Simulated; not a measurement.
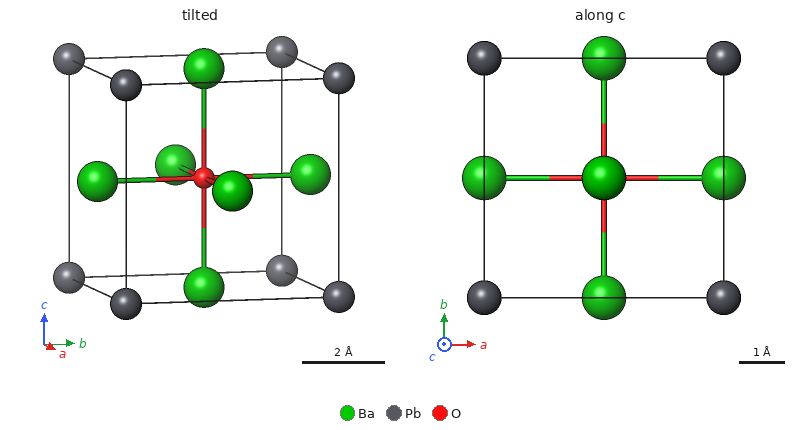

The figure gives a ball-and-stick picture of the atoms, viewed slightly off an axis and along the c axis. The conventional unit cell is outlined; an atom on or near a face, edge or corner is repeated at each equivalent position. Cell: a = 5.42 Å, b = 5.42 Å, c = 5.42 Å, α = 90.00°, β = 90.00°, γ = 90.00°.

The structure was taken from a structure as deposited in the Crystallography Open Database. Earlier steps of the study, as a rule a relaxation of our own, may have changed the cell and positions, so they can lie some per cent off the listed ones. It was run through an electronic-structure code as a DFT input.

Q: Summary of the structure:

A: The material is Ba₃PbO. It belongs to space group Pm-3m (No. 221) and has a primitive cubic lattice. The structure type is cubic antiperovskite. With Z = 1, the cell contains 3 Ba, 1 Pb, 1 O. Ba is linked to two O in a linear arrangement at about 2.7 Å. O is linked to six Ba in an octahedral arrangement at about 2.7 Å. The bonds build a three-dimensional framework; Pb atoms stand without bonds in the drawing.

The numbers come from an electronic-structure code, DFT PBEsol, scalar-relativistic, plane waves, PAW, using a plane-wave cutoff of 420 eV, 8×8×8 k-mesh, Gaussian smearing of 0.1 eV, no spin polarisation.

Q: What does the calculation say: metal or gapped?

A: No gap: in this calculation bands cross the Fermi level.

Q: What does a Bader analysis give?

A: Ba +1.10 e; Pb -1.85 e; O -1.44 e.

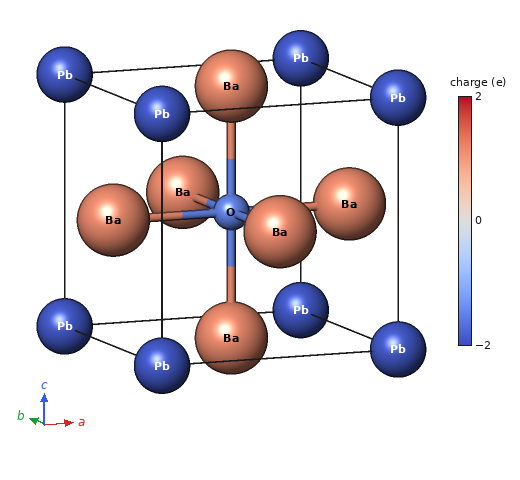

The atoms coloured by those charges. The run's cell of 5 atoms is drawn.

Q: Can this geometry be taken as optimised?

A: Yes. All forces vanish to within 0.01 eV/Å. The pressure is 0.0 GPa, close to zero.

The PBEsol single point behind this (5 atoms in its input) took 96 s of wall time on one thread of Arm Neoverse V1, with a peak memory of 0.58 GiB. The command was `dft run input.yaml --threads 1 --pin off --max-ram 2560MiB --backend cpu --events-out ev --progress --plain --runs-dir out`. The host was shared, so the time is rough. The program was a development build.
